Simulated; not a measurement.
System: TiAl₃, space group Pm-3m (No. 221).

Starting cell:
```
CELL_PARAMETERS angstrom
0.00000 -3.95567 0.00000
0.00000 0.00000 -3.95567
11.86701 0.00000 0.00000
ATOMIC_POSITIONS crystal
Ti 0.00000 0.00000 0.91665
Ti 0.00000 0.00000 0.24998
Ti 0.00000 0.00000 0.58332
Al 0.50000 0.00000 0.08332
Al 0.50000 0.00000 0.41665
Al 0.50000 0.00000 0.74998
Al 0.00000 0.50000 0.08332
Al 0.00000 0.50000 0.41665
Al 0.00000 0.50000 0.74998
Al 0.50000 0.50000 0.91665
Al 0.50000 0.50000 0.24998
Al 0.50000 0.50000 0.58332
```

Calculation: rigid opening of a crystal across a plane by lengthening cell vector c along the normal, one cut a cell, unrelaxed, by plane-wave density functional theory with PAW datasets, free energies less that of the undisturbed cell; scalar-relativistic. Level: r2SCAN, no spin polarisation.

wave cutoff 500 eV; k mesh 12×12×4; occupations Gaussian; smearing width 0.15 eV; k shift (0, 0, 0) (mesh steps); start relaxed; height of the cut 0 (fraction of cell vector c).

What does the calculation give for the separation energy and traction against opening? The opening takes the values −0.30, 0.00, 0.25, 0.50, 1.00, 2.00, 3.00, 6.00 Å.

The energy levels off at about 3300 mJ/m², the work of separating the two rigid halves, or 1650 mJ/m² for each new face on average. The energy rises on both sides of the starting structure, which is therefore the lowest of these points. The separation energy is 492.6 mJ/m² at opening −0.30 Å and 3303.9 mJ/m² at 6.00 Å; the lowest computed point is at opening 0.00 Å (0.0 mJ/m²), in a single well. The traction goes from −36.15 GPa at opening −0.30 Å to 0.02 GPa at 6.00 Å, not monotonically, with a high of 22.23 GPa at 0.50 Å.

```csv
opening (Å),separation energy (mJ/m²),traction (GPa)
-0.30,492.6,-36.15
0.00,0.0,-0.04
0.25,221.6,15.85
0.50,713.0,22.23
1.00,1811.0,18.88
2.00,2905.1,5.46
3.00,3201.4,1.39
6.00,3303.9,0.02
```

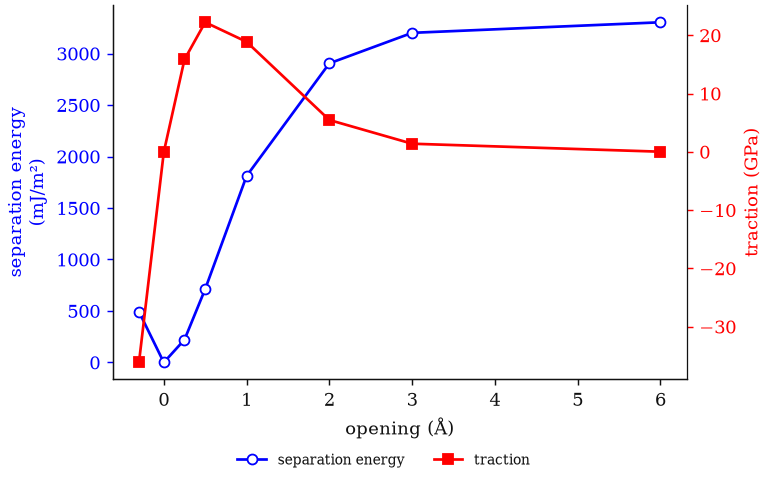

Time and hardware: 8 of the runs behind this (r2SCAN single point; inputs of 12 atoms) needed 42 to 97 s of wall time each (median 64 s), on 2 threads of Intel Xeon Platinum 8259CL (Skylake/Cascade Lake). Launch command: `dft run input.yaml --threads 2 --pin off --max-ram 5120MiB --backend cpu --events-out ev --progress --plain --runs-dir out`. The hosts were shared, and the program was a development build.
